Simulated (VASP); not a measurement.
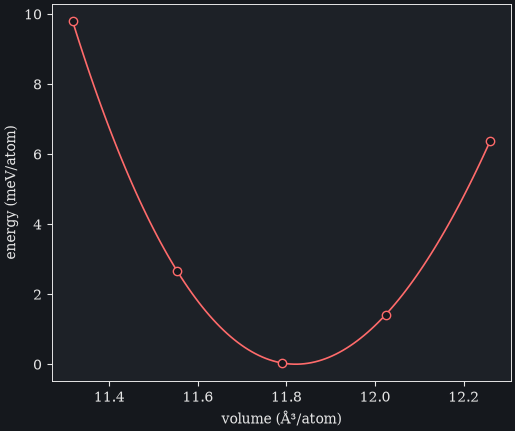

Plotted: energy against volume for CdO₂, space group P-3m1 (No. 164).

Structure:
```xyz
3
Lattice="3.3701 0.0000 0.0000 -1.6851 2.9186 0.0000 0.0000 0.0000 3.5956" Properties=species:S:1:pos:R:3 pbc="T T T"
Cd   -1.6851    2.9186    0.0000
O     0.0000    1.9457    1.0248
O     1.6851    0.9729    2.5708
```

Calculation (VASP 6.6.1): plane-wave DFT, no spin polarisation; energies at scaled volumes of the given cell, shape and fractions fixed, counted from the fit's minimum, third-order Birch-Murnaghan fit. Level: PBEsol.

```json
{"setting": "k mesh", "value": "8×8×6"}
{"setting": "occupations", "value": "Fermi–Dirac"}
{"setting": "smearing width", "value": "0.05 eV"}
{"setting": "potentials", "value": "VASP PAW PBE potentials, recommended"}
{"setting": "wave cutoff", "value": "520 eV"}
```

From this curve and the settings, what does the calculation give for the pressure at the same points?

The pressure falls from 6.29 GPa at volume 11.32 Å³/atom to −4.70 GPa at 12.26 Å³/atom, and changes sign near 11.80 Å³/atom.

| volume (Å³/atom) | pressure (GPa) |
| --- | --- |
| 11.32 | 6.29 |
| 11.55 | 3.03 |
| 11.79 | 0.14 |
| 12.02 | −2.43 |
| 12.26 | −4.70 |

Limits of the calculation: the atomic fractions, and in a volume scan the shape, are frozen while scaling, which makes layered, chain and framework solids too stiff.

Time and hardware: 6 timed runs behind this (PBEsol equation of state; inputs of 3 atoms) took 20 s to 1.8 min of wall time each (median 21 s), on one MPI rank of Intel Xeon Platinum 8488C (Sapphire Rapids). Launch command: `mpirun -np 1 vasp_std > vasp.out`. The hosts were shared with other jobs, which can slow a run.
